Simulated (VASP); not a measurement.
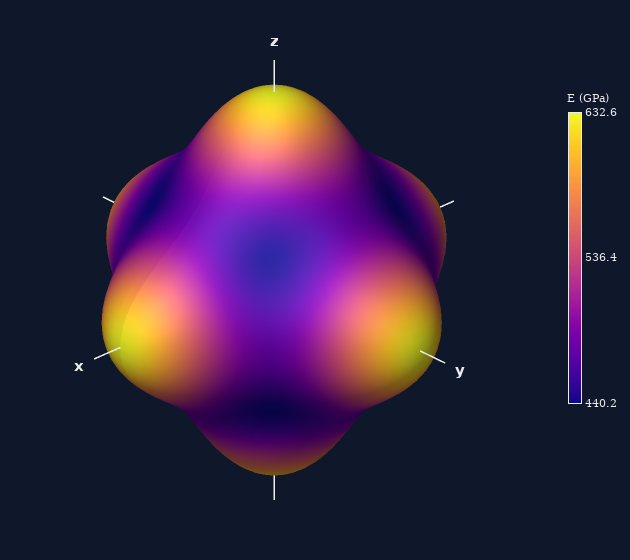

Computed with VASP 6.6.1: plane-wave DFT, no spin polarisation; elastic constants in Voigt order on the axes of the given cell. Level: PBE.

- k mesh: 16×16×16
- occupations: Gaussian
- smearing width: 0.1 eV
- potentials: VASP PAW PBE potentials, recommended
- wave cutoff: 520 eV

Starting cell:
```
CELL_PARAMETERS angstrom
0.00000 2.24142 2.24142
2.24142 0.00000 2.24142
2.24142 2.24142 0.00000
ATOMIC_POSITIONS crystal
Nb 0.00000 0.00000 0.00000
C 0.50000 0.50000 0.50000
```

Young's modulus as a surface whose radius and colour give its value in each direction for NbC, space group Fm-3m (No. 225).

Over all directions E runs from 440 to 633 GPa, a ratio of 1.44. E is 633 GPa along x, y and z alike, and 440 GPa along the body diagonal x + y + z. The Hill averages are K = 301 GPa and G = 210 GPa; K/G = 1.43.

The PBE single point behind this (2 atoms in its input) took 9.5 min of wall time on one MPI rank of Intel Xeon 6975P-C (Granite Rapids). Launch command: `mpirun -np 1 vasp_std > vasp.out`. The host was shared with other jobs.
